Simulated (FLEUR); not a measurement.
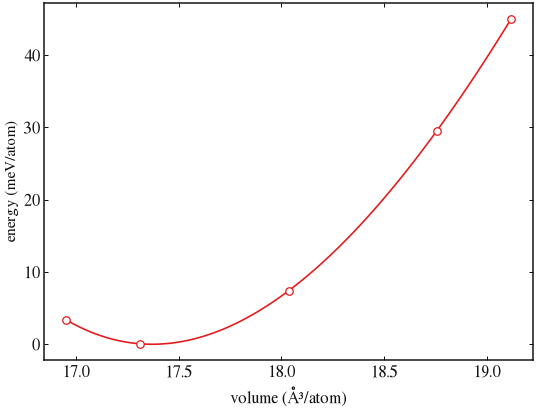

Plotted: energy against volume for Ag, space group P6_3/mmc (No. 194).

Cell as given: a = 2.886 Å, b = 2.886 Å, c = 10.000 Å, α = 90.00°, β = 90.00°, γ = 120.00°; 4 atoms.

Method: all-electron LAPW DFT, no spin polarisation; energies at scaled volumes of the given cell, shape and fractions fixed, counted from the fit's minimum, third-order Birch-Murnaghan fit (FLEUR MaX-R8.1 (later development tree)). Level: r2SCAN.

| setting | value |
| --- | --- |
| k mesh | 11×11×3 |
| occupations | Fermi–Dirac |
| smearing width | 0.05 eV |
| potentials | all electron |
| program settings | basis FLAPW, kmax 4.1 1/bohr |

Tabulate the plotted points.

```tsv
volume (Å³/atom)	energy (meV/atom)
16.95	3.37
17.31	0.05
18.04	7.42
18.76	29.54
19.12	45.00
```

Keep in mind: the atomic fractions, and in a volume scan the shape, are frozen while scaling, which makes layered, chain and framework solids too stiff.
